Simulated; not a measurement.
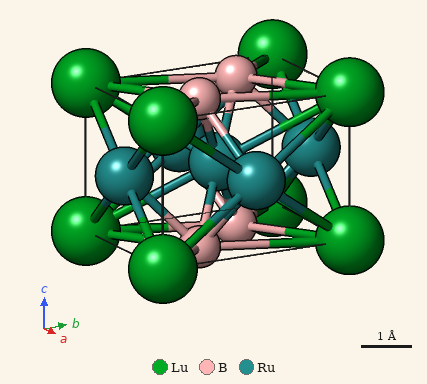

The figure gives a ball-and-stick picture of the atoms, viewed slightly off an axis. The wireframe shows the conventional unit cell. Cell: a = 5.47 Å, b = 5.47 Å, c = 3.02 Å, α = 90.00°, β = 90.00°, γ = 120.00°.

The cell started as a structure as deposited in the Crystallography Open Database. Earlier steps of the study may have refined or changed the cell and positions. A calculation with the program used it as input.

Q: Explain the picture.

A: The formula is LuB2Ru3. The structure has P6/mmm (No. 191) symmetry and a primitive hexagonal lattice. This arrangement goes by the name CeCo₃B₂ type. Cell content 1 Lu, 2 B, 3 Ru; Z = 1. B is linked to six Ru and three Lu (about 2.2 Å to Ru, 3.2 Å to Lu). Some metal-metal contacts may not be counted. The bonds build a three-dimensional framework.

Theory: DFT PBE, scalar-relativistic, plane waves, PAW. Numerical settings: cutoff 420 eV, 6×6×10 k-points, Gaussian smearing of 0.05 eV, no spin polarisation.

Q: What is the electronic character?

A: No gap: in this calculation bands cross the Fermi level.

Q: How charged are the atoms, by the Bader scheme?

A: Lu +1.57 e; B -0.29 e; Ru -0.33 e.

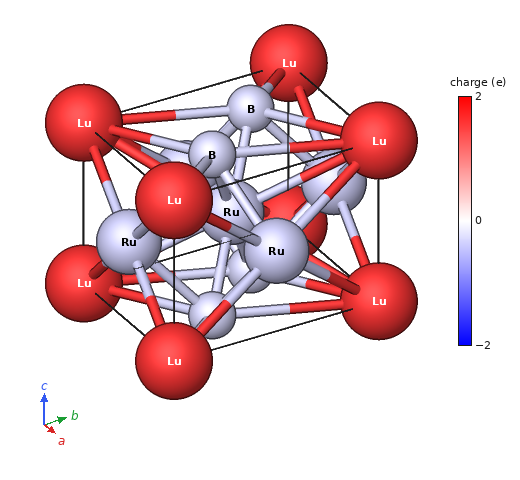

The atoms coloured by those charges. The run's cell of 6 atoms is drawn.

Q: Can this geometry be taken as optimised?

A: Yes. All forces vanish to within 0.01 eV/Å. The pressure is 0.0 GPa, close to zero.

The PBE single point behind this (6 atoms in its input) took 28 s of wall time on 4 threads of Arm Neoverse V1, with a peak memory of 0.69 GiB. Launch command: `dft run input.yaml --threads 4 --pin off --max-ram 8192MiB --backend cpu --events-out ev --progress --plain --runs-dir out`. The host was shared, and the program was a development build.
